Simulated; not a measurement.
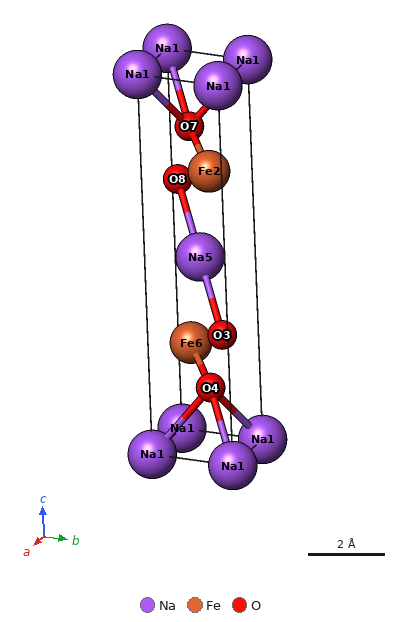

Figure 1. The structure as given in the input (ball-and-stick view of the reduced cell, seen slightly off an axis; atoms are numbered from 1 in the order of the input). An atom can appear more than once, as a periodic image.

# NaFeO2: single-point calculation (part 1 of 2)

- system: NaFeO2 (8 atoms in the cell)
- method: DFT PBEsol+U, scalar-relativistic, plane waves, PAW, Ueff = 3 eV on Fe atom 2 d; Ueff = 3 eV on Fe atom 6 d, spin-polarised

The structure derives from an entry of the Crystallography Open Database. It belongs to a series of runs on one base structure; here: natural orbitals of the symmetric run, filled by rank. Figures and captions count atoms from 1; the log counts them from 0 in places.

**The program's output**
```
basis.fft_grid_basis auto: the FFT boxes are laid along the combinations [[1, -1, 0], [0, 1, 0], [0, -1, 1]] of the cell's own vectors, 3.019, 10.765 and 3.019 Å long. The dense box has 24×72×24 points. Along the cell's own vectors, as sized, it would have 72×72×75, 9.38 times as many. Of the 12 symmetry operations that the crystal satisfies within crystal.symmetry.tolerance (time reversal apart; of a slab, those that keep its plane) the dense box along the cell's own vectors carries 4, and the one as laid loses 2 of those. basis.fft_grid_basis: typed keeps the cell's own vectors: state it where this run's energies or levels are differenced outside the engine with another run's, or held beside a run that keeps those vectors. Those combinations have planes normal to reciprocal vector 3, as the cell's own vectors have. Each planar average written beside output.write_density, output.write_potential has a row for each plane of the box: 24. The volumetric files lie along those combinations, not along the cell's own vectors: a cube or XSF file states them, and fields.json those of NumPy files.
Na: projections on atomic orbitals take those of the free atom [He] 2s2 2p6 3s1, of charge +0.00 (hamiltonian.pseudopotentials.projection_atoms); the dataset's partial waves leave at most 1.8e-8 of an orbital's norm unspanned inside its sphere
Fe: projections on atomic orbitals take those of the free atom [Ne] 3s2 3p6 3d6 4s2, of charge +0.00 (hamiltonian.pseudopotentials.projection_atoms); the dataset's partial waves leave at most 1.1e-6 of an orbital's norm unspanned inside its sphere
O: projections on atomic orbitals take those of the free atom [He] 2s2 2p4, of charge +0.00 (hamiltonian.pseudopotentials.projection_atoms); the dataset's partial waves leave at most 1.9e-8 of an orbital's norm unspanned inside its sphere
Engine: dft, aarch64-unknown-linux-gnu
Pseudopotentials: kind: paw
Pseudopotential: Na, paw, valence charge 9, recommended cutoff 420 eV (normal), Na.paw
Pseudopotential: Fe, paw, valence charge 16, recommended cutoff 420 eV (normal), Fe.paw
Pseudopotential: O, paw, valence charge 6, recommended cutoff 420 eV (normal), O.paw
Functional definition: PBEsol
  exchange = pbesol_x
  correlation = pbesol_c
Crystal: 8 atoms, lattice volume = 83.833 Å³
Basis set: ecut = 420 eV, 1589 PW (Γ), FFT grids on a1−a2, a2, −a2+a3, exchange–correlation on 48×144×48 points (8 copies of the dense FFT grid, shifted against one another)
Bands: 51, of which v1, the nominal top of the filled ones, is band 37 counted from 1 (36 counted from 0)
Symmetry: 12 space group operations
Space group: R-3m (ITA 166), of the structure as read, at distance tolerance 4.4e-5 Å
Magnetic group: BNS 166.102 (UNI 1332), of the structure as read, at distance tolerance 4.4e-5 Å
k-points: 44 of 343
Non-local potential: Na, projectors of the file, l = 0: 3, l = 1: 2, l = 2: 1
Non-local potential: Fe, projectors of the file, l = 0: 3, l = 1: 2, l = 2: 3, l = 3: 1
Non-local potential: O, projectors of the file, l = 0: 2, l = 1: 2, l = 2: 1
PAW form: soft (Blöchl's): semilocal exchange-correlation on the pseudo side does not see the compensation charge
PAW frozen core: Na, regenerated for the run's functional, and the local potential with it (the file was generated under x = pbe(κ = 0.804, μ = 0.2195149727645171), c = pbe(β = 0.06672455060314922))
PAW frozen core: Fe, regenerated for the run's functional, and the local potential with it (the file was generated under x = pbe(κ = 0.804, μ = 0.2195149727645171), c = pbe(β = 0.06672455060314922))
PAW frozen core: O, regenerated for the run's functional, and the local potential with it (the file was generated under x = pbe(κ = 0.804, μ = 0.2195149727645171), c = pbe(β = 0.06672455060314922))
PAW one-centre angular grid: Na, 110 points (default); XC on 64 Gauss nodes
PAW one-centre angular grid: Fe, 590 points (default); XC on 64 Gauss nodes
PAW one-centre angular grid: O, 110 points (default); XC on 64 Gauss nodes
Initial density: superposition of atomic densities (chi_scale 0.1, normalization cell, long waves kept (reshape's long-wave potential 0.18 eV rms))
Starting moments: Σ|m| = 10 μB on 2 of 8 sites
Starting magnetic order: antiferromagnet; a translation exchanges its spin sublattices: spin-degenerate at every k-point
Initial wavefunctions: pseudopotential atomic-orbital guess
Functional: x = pbesol(κ = 0.804, μ = 0.12345679012345678), c = pbesol(β = 0.046)
SCF iter   1: F=—  HF=-14089.745109 eV  |F-HF|=—  |Δ(HF+E_count)|=         —  Δρ=4.49e-2 (↑4.49e-2 ↓4.49e-2)  dr2=4.32e0  dr2_m=4.43e-1  M=0.000 μB ∫|m|=9.909 μB  β_m=0.30  ethr=3.10e-3  ⟨swp⟩=6.1  Hψ=7937  notcnv=0  defer=38
preconditioner: auto → Resta (q_TF=auto, 2.672 Å⁻¹)  ε∞=3.8  [insulator: Δε(μ)=0.507 eV  Ē_g=17.852 eV  σ=0.050 eV  W_gap=1.00  n_scr=32 (ndim 8)  ℏωp=29.8 eV  f_vac=0.000  D(μ)=0.00/eV (n_scr^D=0)  ε∞_Penn≈3.8]
spin=Collinear: Resta preconditioning applied to the charge; magnetization (m = ρ↑ − ρ↓) channel mixes plain (no charge-response kernel on spin).
SCF iter   2: F=—  HF=-14089.376507 eV  |F-HF|=—  |Δ(HF+E_count)|=   3.69e-1  Δρ=2.80e-2 (↑2.80e-2 ↓2.80e-2)  dr2=1.99e0  dr2_m=2.07e-1  M=0.000 μB ∫|m|=9.936 μB  β_m=0.30  ethr=3.10e-3  ⟨swp⟩=2.4  Hψ=3579  notcnv=0  defer=294
SCF iter   3: F=—  HF=-14089.144505 eV  |F-HF|=—  |Δ(HF+E_count)|=   2.32e-1  Δρ=1.65e-2 (↑1.65e-2 ↓1.65e-2)  dr2=3.38e-1  dr2_m=1.48e-1  M=0.000 μB ∫|m|=9.953 μB  β_m=0.30  ethr=2.68e-3  ⟨swp⟩=2.1  Hψ=3463  notcnv=0  defer=294
SCF iter   4: F=—  HF=-14089.200136 eV  |F-HF|=—  |Δ(HF+E_count)|=   5.56e-2  Δρ=1.30e-2 (↑1.30e-2 ↓1.30e-2)  dr2=3.51e-2  dr2_m=1.14e-1  M=0.000 μB ∫|m|=9.960 μB  β_m=0.30  ethr=4.56e-4  ⟨swp⟩=2.3  Hψ=3527  notcnv=0  defer=298
SCF iter   5: F=—  HF=-14089.255024 eV  |F-HF|=—  |Δ(HF+E_count)|=   5.49e-2  Δρ=9.59e-3 (↑9.59e-3 ↓9.59e-3)  dr2=4.51e-3  dr2_m=6.96e-2  M=0.000 μB ∫|m|=9.964 μB  β_m=0.30  ethr=4.74e-5  ⟨swp⟩=2.0  Hψ=4060  notcnv=0  defer=338
SCF iter   6: F=—  HF=-14089.288236 eV  |F-HF|=—  |Δ(HF+E_count)|=   3.32e-2  Δρ=7.50e-3 (↑7.50e-3 ↓7.50e-3)  dr2=3.07e-3  dr2_m=4.27e-2  M=0.000 μB ∫|m|=9.965 μB  β_m=0.30  ethr=6.09e-6  ⟨swp⟩=2.0  Hψ=3695  notcnv=0  defer=338
SCF iter   7: F=—  HF=-14089.305399 eV  |F-HF|=—  |Δ(HF+E_count)|=   1.72e-2  Δρ=5.54e-3 (↑5.54e-3 ↓5.54e-3)  dr2=4.14e-4  dr2_m=2.35e-2  M=0.000 μB ∫|m|=9.966 μB  β_m=0.30  ethr=4.16e-6  ⟨swp⟩=2.0  Hψ=3490  notcnv=0  defer=338
SCF iter   8: F=—  HF=-14089.315014 eV  |F-HF|=—  |Δ(HF+E_count)|=   9.61e-3  Δρ=4.41e-3 (↑4.41e-3 ↓4.41e-3)  dr2=2.34e-4  dr2_m=1.49e-2  M=0.000 μB ∫|m|=9.967 μB  β_m=0.30  ethr=5.60e-7  ⟨swp⟩=2.0  Hψ=3688  notcnv=0  defer=338
Mixer restart at iter 8: flushing history
spin-set hold released at iteration 8 (site moments contracting): the magnetisation degrees of freedom join the quasi-Newton model from the next iteration; the mixer history was flushed
SCF iter   9: F=—  HF=-14089.320233 eV  |F-HF|=—  |Δ(HF+E_count)|=   5.22e-3  Δρ=3.39e-3 (↑3.39e-3 ↓3.39e-3)  dr2=1.14e-4  dr2_m=8.82e-3  M=0.000 μB ∫|m|=9.968 μB  β_m=0.65  ethr=3.16e-7  ⟨swp⟩=2.0  Hψ=3534  notcnv=0  defer=338
SCF iter  10: F=—  HF=-14089.326787 eV  |F-HF|=—  |Δ(HF+E_count)|=   6.55e-3  Δρ=4.27e-4 (↑4.27e-4 ↓4.27e-4)  dr2=1.94e-4  dr2_m=9.64e-5  M=0.000 μB ∫|m|=9.971 μB  β_m=0.74  ethr=1.54e-7  ⟨swp⟩=3.0  Hψ=4591  notcnv=0  defer=338
SCF iter  11: F=—  HF=-14089.326834 eV  |F-HF|=—  |Δ(HF+E_count)|=   4.61e-5  Δρ=2.75e-4 (↑2.75e-4 ↓2.75e-4)  dr2=1.51e-4  dr2_m=8.62e-6  M=0.000 μB ∫|m|=9.971 μB  β_m=0.74  ethr=1.54e-7  ⟨swp⟩=2.0  Hψ=3534  notcnv=0  defer=338
Mixer restart at iter 11: flushing history
SCF iter  12: F=—  HF=-14089.338535 eV  |F-HF|=—  |Δ(HF+E_count)|=         —  Δρ=3.03e-4 (↑3.03e-4 ↓3.03e-4)  dr2=1.94e-4  dr2_m=4.11e-6  M=0.000 μB ∫|m|=9.971 μB  β_m=0.74  ethr=1.54e-7  ⟨swp⟩=1.8  Hψ=2084  notcnv=0  defer=338
SCF iter  13: F=—  HF=-14089.762778 eV  |F-HF|=—  |Δ(HF+E_count)|=   4.24e-1  Δρ=6.66e-3 (↑6.66e-3 ↓6.66e-3)  dr2=7.80e-2  dr2_m=1.63e-2  M=0.000 μB ∫|m|=9.967 μB  β_m=0.45  ethr=1.54e-7  ⟨swp⟩=3.0  Hψ=4084  notcnv=0  defer=338
SCF iter  14: F=—  HF=-14089.785196 eV  |F-HF|=—  |Δ(HF+E_count)|=   2.24e-2  Δρ=2.49e-3 (↑2.49e-3 ↓2.49e-3)  dr2=3.29e-3  dr2_m=3.16e-3  M=0.000 μB ∫|m|=9.969 μB  β_m=0.73  ethr=1.54e-7  ⟨swp⟩=3.1  Hψ=6160  notcnv=0  defer=338
SCF iter  15: F=—  HF=-14089.800402 eV  |F-HF|=—  |Δ(HF+E_count)|=   1.52e-2  Δρ=2.08e-3 (↑2.08e-3 ↓2.08e-3)  dr2=8.08e-3  dr2_m=1.56e-3  M=0.000 μB ∫|m|=9.968 μB  β_m=0.78  ethr=1.54e-7  ⟨swp⟩=3.0  Hψ=4298  notcnv=0  defer=338
SCF iter  16: F=—  HF=-14089.799032 eV  |F-HF|=—  |Δ(HF+E_count)|=   1.37e-3  Δρ=2.17e-4 (↑2.17e-4 ↓2.17e-4)  dr2=8.74e-5  dr2_m=5.55e-6  M=0.000 μB ∫|m|=9.969 μB  β_m=0.89  ethr=1.54e-7  ⟨swp⟩=3.0  Hψ=4521  notcnv=0  defer=338
SCF iter  17: F=—  HF=-14089.799041 eV  |F-HF|=—  |Δ(HF+E_count)|=   8.51e-6  Δρ=6.56e-5 (↑6.56e-5 ↓6.56e-5)  dr2=6.75e-6  dr2_m=2.94e-7  M=0.000 μB ∫|m|=9.969 μB  β_m=0.76  ethr=1.18e-7  ⟨swp⟩=2.0  Hψ=2825  notcnv=0  defer=338
SCF iter  18: F=—  HF=-14089.799038 eV  |F-HF|=—  |Δ(HF+E_count)|=   2.67e-6  Δρ=1.99e-5 (↑1.99e-5 ↓1.99e-5)  dr2=6.75e-7  dr2_m=1.08e-7  M=0.000 μB ∫|m|=9.969 μB  β_m=0.80  ethr=9.12e-9  ⟨swp⟩=2.0  Hψ=3534  notcnv=0  defer=338
SCF iter  19: F=-14089.799038 eV  HF=-14089.799038 eV  |F-HF|=3.15e-8  |Δ(HF+E_count)|=   8.01e-8  Δρ=6.06e-6 (↑6.06e-6 ↓6.06e-6)  dr2=8.23e-8  dr2_m=6.24e-9  M=0.000 μB ∫|m|=9.969 μB  ethr=1.35e-10  ⟨swp⟩=13.0  Hψ=15079  notcnv=0
SCF 1 converged in 19 iterations: F = -14089.799038 eV  dr2 = 8.23e-8
  greatest PAW one-centre occupation: 1.003 electrons in one spin orbital (limit 2), on the Fe atom at site 5 (counted from 0), in its partial waves of l = 1
```

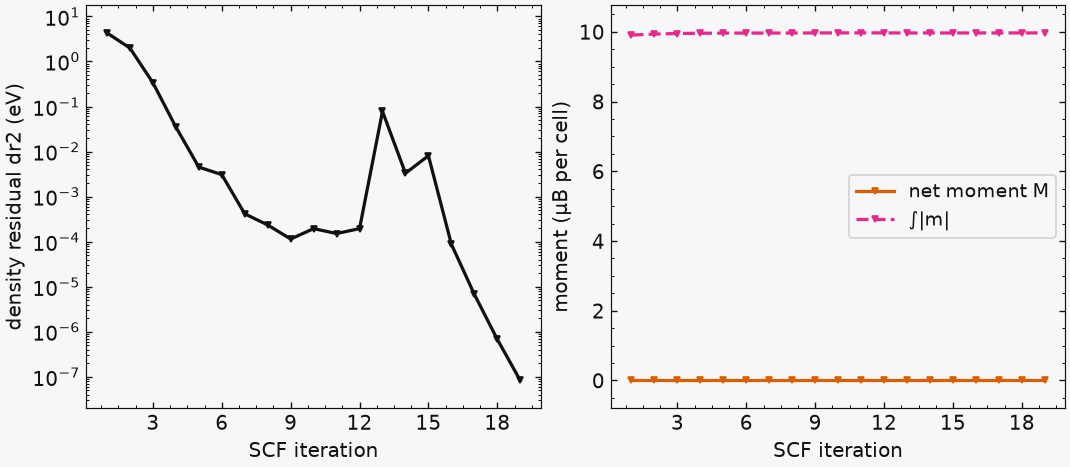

Figure 2. Convergence of the self-consistent field: density residual dr2 and magnetic moment against the SCF iteration. The residual falls unevenly and jumps up by a factor of two or more 2 times on the way down. The net moment stays at 0.0 μB per cell.

```
SCF converged after 19 iterations
Magnetization: 0.0000 μB (37.0000 up, 37.0000 down)
Absolute magnetization: 9.9697 μB (∫|ρ↑−ρ↓|, with the PAW one-centre terms)
Spin contamination: 5.0036 ħ² per cell (⟨S²⟩ above its minimum at these occupations)
Per-site moments (μB) at R_I (Å): [(-2.9087870962426377e-16, 1.0258440709097398), (3.8435525118662306, 0.8056921240136989), (-0.31904995808465825, 0.8056921240136995), (-0.3190499580846608, 0.8056921240136998), (2.8768955566217165e-16, 1.0258440709097405), (-3.84355251186623, 0.8056921240136995), (0.3190499580846593, 0.8056921240137002), (0.3190499580846573, 0.8056921240136989)]
Free energy (F): -14089.799038 eV
Harris-Foulkes:  -14089.799038 eV  (|F-HF|=3.15e-8)
Internal energy: -14089.799038 eV  (E = F + TS)
E sigma→0 (E₀):  -14089.799038 eV
Fermi energy:    10.557935 eV
--- Per-component energies (eV) ---
  E_band       = -1047.381921
  E_kinetic    = 1624.648114
  E_local      = -9544.108641  (includes V_loc(G=0)·N_el)
  E_nonlocal   = 881.267582
  E_hartree    = 3794.478757
  E_xc         = -600.898245
  E_vxc        = -774.231354  (∫ρ·V_xc dr)
  E_hubbard    = 2.113722  (on-site DFT+U / exact-exchange correction)
  E_vhub       = -13.365380  (the Hubbard potential's part of the band-sum identity)
  E_paw        = -3786.520455  (= ΣΔE_a)
  E_vpaw       = -810.543125  (= ΣTr[D̂ρ^β])
  E_aug_tail   = 0.011951  (compensation charges beyond the density's cutoff)
  E_ewald      = -6461.400766
  E_core_change = 0.608943  (= ΣΔE_core)
  E_smearing   = -0.000000  (= −TS)
  E_closure    = -0.000000  (closes the sum)
  Σ components = -14089.799038   (vs F -14089.799038, Δ=0.00e0)
--- Specified on-site occupations, and those of the state reported ---
  electrons in the specified blocks: 9.9000 specified, 11.7286 found
  site 5 (l=d) ↑: largest change of an orbital's occupation 0.2757; electrons 0.1000 specified, 0.8865 found; spectral distance 0.4129
  site 1 (l=d) ↓: largest change of an orbital's occupation 0.2757; electrons 0.1000 specified, 0.8865 found; spectral distance 0.4129
  site 5 (l=d) ↓: largest change of an orbital's occupation 0.0281; electrons 4.8500 specified, 4.9778 found; spectral distance 0.0574
  site 1 (l=d) ↑: largest change of an orbital's occupation 0.0281; electrons 4.8500 specified, 4.9778 found; spectral distance 0.0574
--- Forces (eV/Å), atoms counted from 1 ---
  atom   1  Na    -0.00000000    -0.00000000    -0.00000000
  atom   2  Fe     0.00000000     0.00000000     0.00000000
  atom   3  O      0.00000000     0.00000000     3.74728292
  atom   4  O      0.00000000    -0.00000000    -3.74728292
  atom   5  Na    -0.00000000     0.00000000     0.00000000
  atom   6  Fe     0.00000000    -0.00000000     0.00000000
  atom   7  O      0.00000000     0.00000000     3.74728292
  atom   8  O      0.00000000    -0.00000000    -3.74728292
  max |Σ_I F_I| component: 1.33e-15 eV/Å
--- Stress (GPa, compression-positive) ---
       19.593611       0.000000       0.000000
        0.000000      19.593611      -0.000000
        0.000000      -0.000000      16.784679
  P = ⅓ Tr σ = 18.6573 GPa (186.573 kbar)
--- Band table (eV; the first three rows and the last of 88) ---
```

The run behind this (8 atoms in its input) took 8.7 s (wall time) on 4 threads of Arm Neoverse V2, with a peak memory of 0.67 GiB. The command was `dft run input.yaml --threads 4 --pin off --max-ram 6144MiB --backend cpu --events-out ev --progress --plain --runs-dir out`. The host was shared, and the program was a development build.
